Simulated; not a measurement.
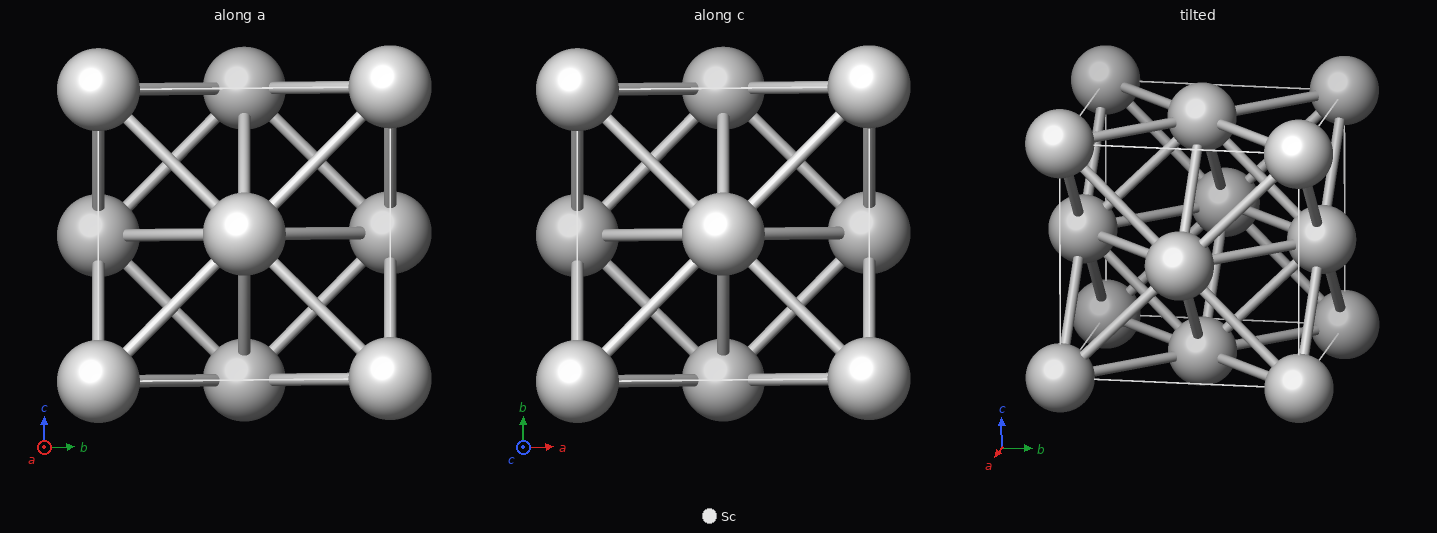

This ball-and-stick model is shown along the a axis, along the c axis and slightly off an axis. The lines enclose the drawn cell (a repeat of the simulation cell); boundary atoms appear with their images.

Cell: a = 4.65 Å, b = 4.65 Å, c = 4.65 Å, α = 89.43°, β = 89.43°, γ = 89.43°.

How many atoms make up the cell?

4 (scandium), counting shared atoms by their share.

Does the bonding give isolated units, chains, sheets or a framework?

The bonds build a three-dimensional framework.

Which symmetric structure lies closest to this one?

Strictly the space group is R-3m (No. 166, within 0.01 Å). It is a distorted form of a face-centred cubic structure, space group Fm-3m (No. 225) within 0.25 Å: face-centred cubic (Cu type).

It goes back to a structure listed in the Materials Project. The cell was then strained or its atoms displaced on purpose. It was the input of a calculation with the program.

At this level of theory the cell isn't at rest (stretched, at -6 GPa), so its distances can differ from those at equilibrium, the more so the softer the solid.

Time and hardware: the run behind this took 3.2 s of wall time on one thread (processor not recorded). The program was a development build.
